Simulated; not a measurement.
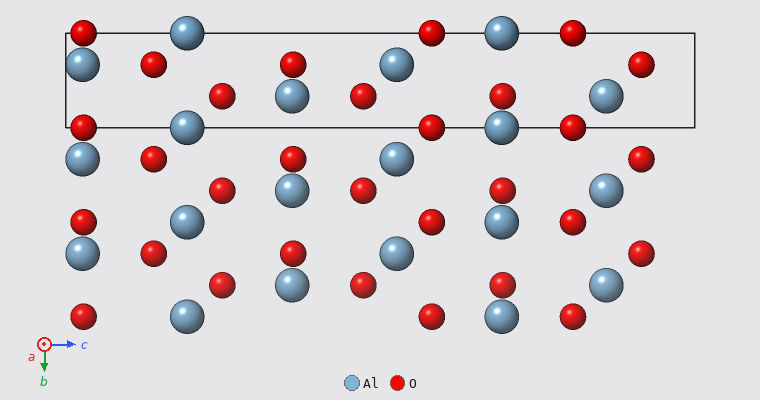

Projection along an edge of the hexagonal mesh, stacking direction c to the right. Every atom sits on one of the three columns of the mesh; call them A, B, C in the order in which they first turn up. The sequence starts with the first layer at or above the cell's origin.

The compound is Al2O3, taken as the input geometry of an electronic-structure calculation (not necessarily at equilibrium).

**List the layers of one repeat.**

O(A)+Al(B) – O(B) – Al(A) – O(C) – O(B)+Al(C) – O(C) – Al(B) – O(A) – Al(A)+O(C) – O(A) – Al(C) – O(B) (twelve layers in 17.30 Å).

Heights of the layers:

```tsv
layer	atoms (column)	height (Å)	to next (Å)
1	O(A)+Al(B)	0.46	1.96
2	O(B)	2.42	0.92
3	Al(A)	3.34	0.97
4	O(C)	4.30	1.92
5	O(B)+Al(C)	6.23	1.96
6	O(C)	8.19	0.92
7	Al(B)	9.10	0.97
8	O(A)	10.07	1.92
9	Al(A)+O(C)	11.99	1.96
10	O(A)	13.95	0.92
11	Al(C)	14.87	0.97
12	O(B)	15.84	1.92
```

A run of the LDA single point behind this (5 atoms in its input) needed 23 s of wall time on one thread of Intel Xeon at 2.5 GHz (Skylake/Cascade Lake), with a peak memory of 0.43 GiB. The host was shared, so the time is rough. The program was a development build.
